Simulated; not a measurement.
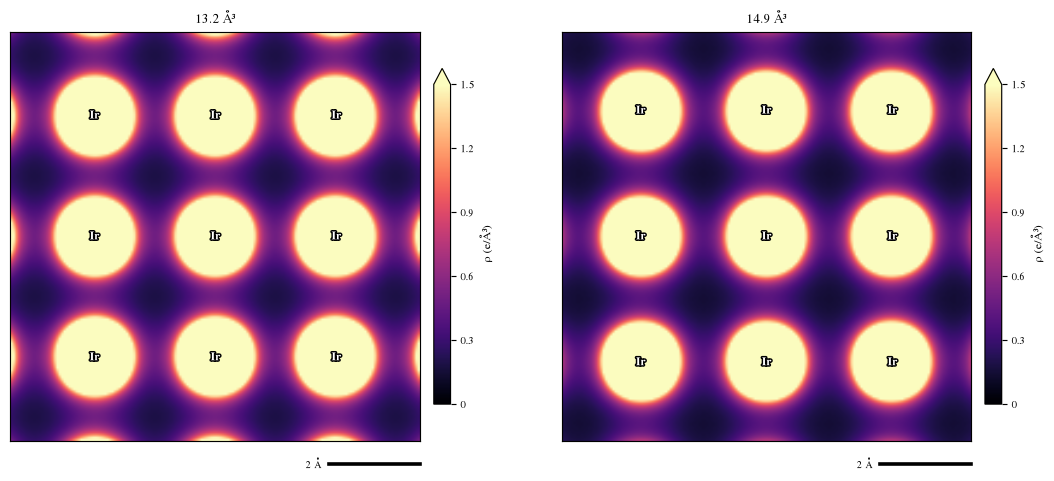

Ir. The valence electron density of cells scaled evenly to different volumes (given per atom above each panel), on the (110) plane of each (indices in the axes of the cell below), at one length scale and on one colour scale.

All numbers below come from an electronic-structure code, Kohn-Sham DFT of a periodic cell, r2SCAN, built-in PAW.

The largest cell:

```xyz
1
Lattice="0.0000 1.9532 1.9532 1.9532 0.0000 1.9532 1.9532 1.9532 0.0000" Properties=species:S:1:pos:R:3 pbc="T T T"
Ir    0.0000    0.0000    0.0000
```

| volume (Å³/atom) | Ir–Ir contact in the plane (Å) | ρ at its midpoint (e/Å³) | pressure (GPa) | 
| --- | --- | --- | --- |
| 13.22 | 2.654 | 0.494 | 32.1 | 
| 14.62 | 2.745 | ? | ? | 
| 14.90 | 2.762 | 0.406 | −16.4 | 

Question: Estimate the missing row, and compare with the calculation.

Answer: Over the known rows ln ρ falls by 1.82 per Å of Ir–Ir distance (the line through the two), which gives 0.419 e/Å³ at 2.745 Å; the calculation gives 0.419 e/Å³. For the pressure, a straight line in volume between the neighbouring rows gives −8.3 GPa; the calculation gives −10.6, lower because pressure rises ever faster on compression.

Run times: 3 timed runs behind this (r2SCAN single point) took 1.6 to 2.3 s of wall time each, on one thread of Intel Xeon at 2.3 GHz. Launch command: `dft run input.yaml --threads 1 --pin off --max-ram 3584MiB --backend cpu --events-out ev --progress --plain --runs-dir out`. The hosts were shared with other jobs. The program was a development build.
